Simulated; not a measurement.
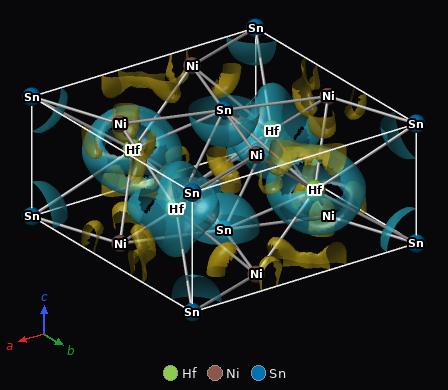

*Hf2Ni2Sn. Bonding charge density, ρ(crystal) − Σ ρ(neutral atoms): yellow surfaces at +0.04 and cyan ones at −0.04 e/Å³, in the conventional cell seen at an oblique angle (the regions close to the nuclei are left out). Cores are masked to 1.0 Å (Hf), 0.8 Å (Ni) and 0.9 Å (Sn).*

Space group P4/mbm; computed without spin polarisation. The cell comes from a database of computed structures, not from a measurement.

Level of theory: DFT PBE, scalar-relativistic, plane waves, PAW.

Core electrons are frozen (PAW), so the fields are smoothed inside the atomic spheres.

**Where does charge go when the atoms form this crystal?**

Ni–Ni (2.50 Å): Δρ is +0.03 e/Å³ at the midpoint.
- Hf–Ni (2.68 Å): Δρ is +0.03 e/Å³ at the midpoint.
- Ni–Sn (2.79 Å): Δρ is +0.02 e/Å³ at the midpoint.
- Hf–Sn (3.13 Å): Δρ is about zero at the midpoint.
- Over the whole cell, outside the masked cores, the largest gain, 0.06 e/Å³, lies 0.9 Å from a nickel nucleus, and the largest loss lies at the edge of the masked core of Hf.
- The rearranged charge, half the integral of |Δρ|, is about 0.20 e an atom.
- Bader charges: Hf +1.42, Ni −1.17 and Sn −0.50 e. Among metals such charges hang on how the charge between the atoms is shared out.

Run time: the run behind this (10 atoms in its input) needed 70 s on 2 threads of Arm Neoverse V2, with a peak memory of 1.1 GiB. The command was `dft run input.yaml --threads 2 --pin off --max-ram 4096MiB --backend cpu --events-out ev --progress --plain --runs-dir out`. The host was shared, so the time is rough. The program was a development build.
